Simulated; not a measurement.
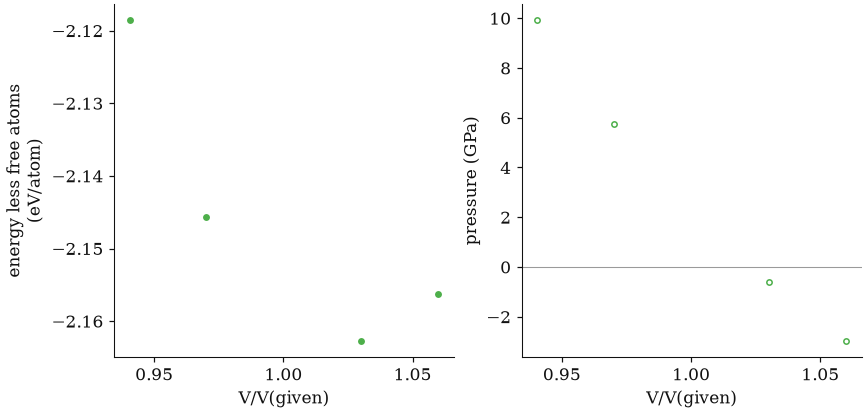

Plotted: energy less free atoms and pressure against V/V(given) for CdAu, space group Pm-3m (No. 221).

Cell as given: a = 3.361 Å, b = 3.361 Å, c = 3.361 Å, α = 90.00°, β = 90.00°, γ = 90.00°; 2 atoms.

Method: periodic Kohn-Sham DFT of a crystal at fixed atoms, scaled to the stated factor times the given cell; pressure positive in compression, energy less spherical unpolarised free atoms. Level: PBE, no spin-orbit coupling.

- method: all-electron LAPW
- relativity: scalar
- k mesh: 10×10×10
- occupations: Fermi–Dirac
- smearing width: 0.03 eV
- basis error target: 0.25 (meV/atom)
- nucleus: Gaussian

V(given) is 18.98 Å³/atom.

The point at V/V(given) 1.000 is left out of the plot. What does the calculation give there?

```csv
V/V(given),energy less free atoms (eV/atom),pressure (GPa)
1.000,-2.1598,2.3
```

Caveats: no spin-orbit coupling on heavy atoms.

Time and hardware: 5 timed runs behind this (inputs of 2 atoms) took 16 to 26 s of wall time each (median 17 s), on one thread of Intel Xeon Platinum 8488C (Sapphire Rapids). The hosts were shared, and the program was a development build.
